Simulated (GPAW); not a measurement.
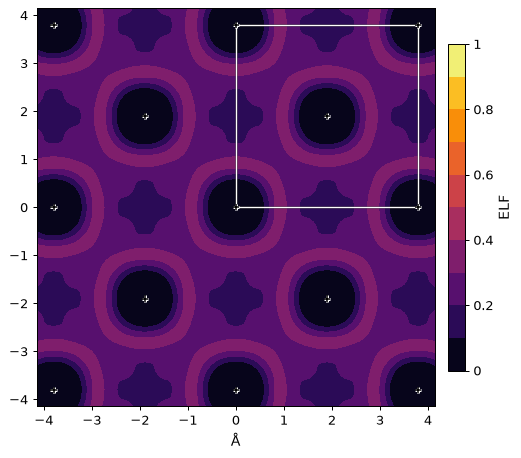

The ELF on a plane through atoms (crosses mark nuclei in the plane).

All numbers below come from Kohn-Sham DFT of a periodic cell, PBEsol, PAW data sets made by gpaw-setup for the functional in GPAW.

Candidates:
A. Rh, a = 3.80 Å, b = 3.80 Å, c = 3.80 Å, α = 90.00°, β = 90.00°, γ = 90.00°. Space group Fm-3m.
B. TiSi, a = 3.80 Å, b = 3.61 Å, c = 4.28 Å, α = 90.00°, β = 90.00°, γ = 90.00°. Space group Amm2; a cell that goes back to a database of computed crystals (as listed there, or changed since), not necessarily the ambient phase; computed pressure about −4 GPa in this cell.

### Which system is this?

Candidate A: Rh on the (010) plane of the conventional cell, which holds Rh. Rh–Rh (2.68 Å): the ELF is about 0.25 at the midpoint: no shared electron pair shows on this line.

Run times: of two timed runs behind this (PBEsol single point), the shorter took 10 s of wall time and the longer 30 s, on one thread of Arm Neoverse V2. The hosts were shared with other jobs, which can slow a run.
